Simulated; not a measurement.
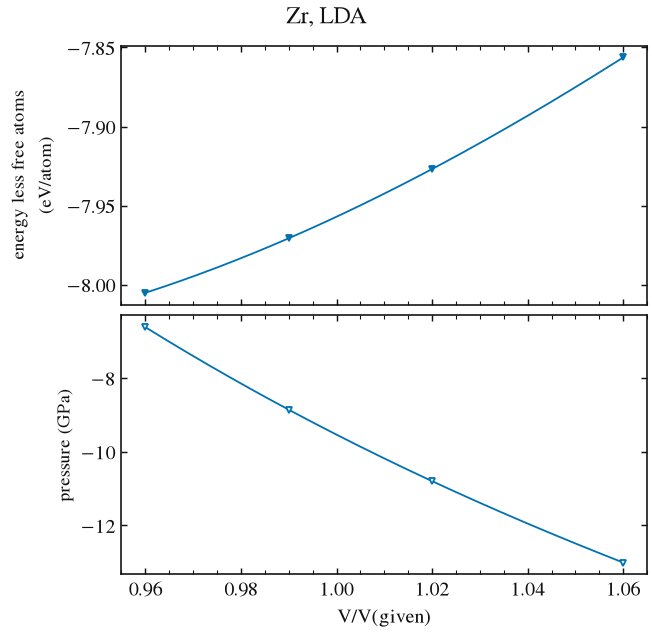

The picture above shows the energy less free atoms and pressure against V/V(given) for Zr, space group Im-3m (No. 229).

Cell as given: a = 3.135 Å, b = 3.135 Å, c = 3.135 Å, α = 109.47°, β = 109.47°, γ = 109.47°; 1 atom.

Method: periodic Kohn-Sham DFT of a crystal at fixed atoms, scaled to the stated factor times the given cell; pressure positive in compression, energy less spherical unpolarised free atoms. Level: LDA.

- method: all-electron LAPW
- relativity: scalar
- k mesh: 16×16×16
- occupations: Fermi–Dirac
- smearing width: 0.03 eV
- basis error target: 0.5 (meV/atom)
- nucleus: Gaussian

V(given) is 23.72 Å³/atom.

Give the values behind the plot as a table.

```
V/V(given)  energy less free atoms (eV/atom)  pressure (GPa)
      0.96                           -8.0052          -6.619
      0.99                           -7.9707          -8.858
      1.02                           -7.9269         -10.797
      1.06                           -7.8563         -13.007
```

Note: the volumes run don't bracket the minimum of the energy, so any equilibrium value is extrapolated.

Run times: 4 timed runs behind this needed 7.4 to 8.4 s of wall time each, on one thread of Intel Xeon Platinum 8488C (Sapphire Rapids). Launch command: `dft run input.yaml --threads 1 --pin off --max-ram 3072MiB --backend cpu --events-out ev --progress --plain --runs-dir out`. The hosts were shared, so the times are rough. The program was a development build.
